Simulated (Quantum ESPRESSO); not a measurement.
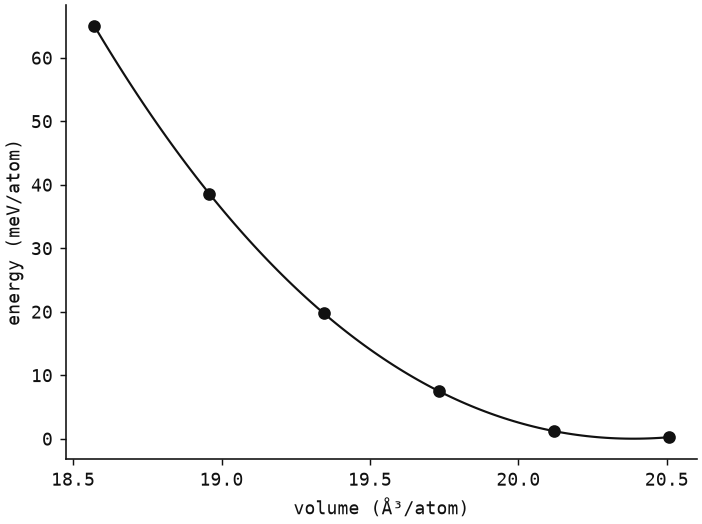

The figure shows the energy against volume for ThSi₂, space group P6/mmm (No. 191).

Starting cell:
```yaml
crystal:
  lattice:
    - [3.98500, 0.00000, 0.00000]
    - [-1.99250, 3.45111, 0.00000]
    - [0.00000, 0.00000, 4.22000]
  atoms:
    - { symbol: Th, position: [0.00000, 0.00000, 0.00000] }
    - { symbol: Si, position: [0.66667, 0.33333, 0.50000] }
    - { symbol: Si, position: [0.33333, 0.66667, 0.50000] }
```

How it was computed, with Quantum ESPRESSO 7.5: plane-wave DFT, spinors without magnetism; energies at scaled volumes of the given cell, shape and fractions fixed, counted from the fit's minimum, third-order Birch-Murnaghan fit. Level: PBE, spin-orbit coupling, no spin polarisation.

- k mesh: 6×6×4
- occupations: Fermi–Dirac
- smearing width: 0.05 eV
- potentials: unnamed-code NC FR PBE actinides with PseudoDojo
- wave cutoff: 966 eV
- density cutoff: 3864 eV

This calculation gives: equilibrium volume 20.39 Å³/atom and bulk modulus 107 GPa.

Now the level changes from PBE to AM05. Predict the effect.

The equilibrium volume falls from 20.39 to 19.77 Å³/atom (−3.0 %) and the bulk modulus rises from 107 to 119 GPa (+11 %).

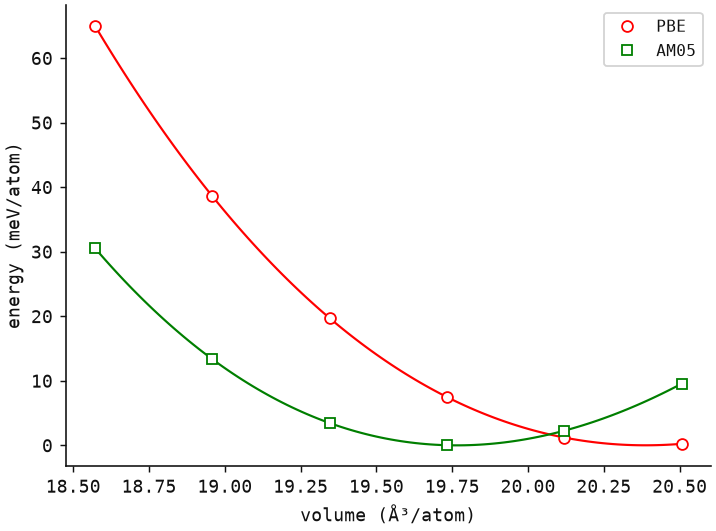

The two results together.

For PBE, limits of the calculation: the atomic fractions, and in a volume scan the shape, are frozen while scaling, which makes layered, chain and framework solids too stiff.

For AM05, limits of the calculation: potentials made for another functional; the atomic fractions, and in a volume scan the shape, are frozen while scaling, which makes layered, chain and framework solids too stiff.

V0 and the bulk modulus come from third-order Birch–Murnaghan fits.

Wall times with 3 atoms in the input: AM05 single point with spin-orbit coupling (6 runs), 96 s to 2.1 min each; PBE single point with spin-orbit coupling (6 runs), 96 s to 2.1 min each; PBE equation of state with spin-orbit coupling, 12 min; AM05 equation of state with spin-orbit coupling, 12 min. They ran on 2 MPI ranks of Arm Neoverse V1. Launch command: `OMP_NUM_THREADS=1 mpirun -n 2 pw.x -nk 2 -in pw.in > pw.out`. This isn't a like-for-like benchmark. The hosts were shared, so the times are rough.
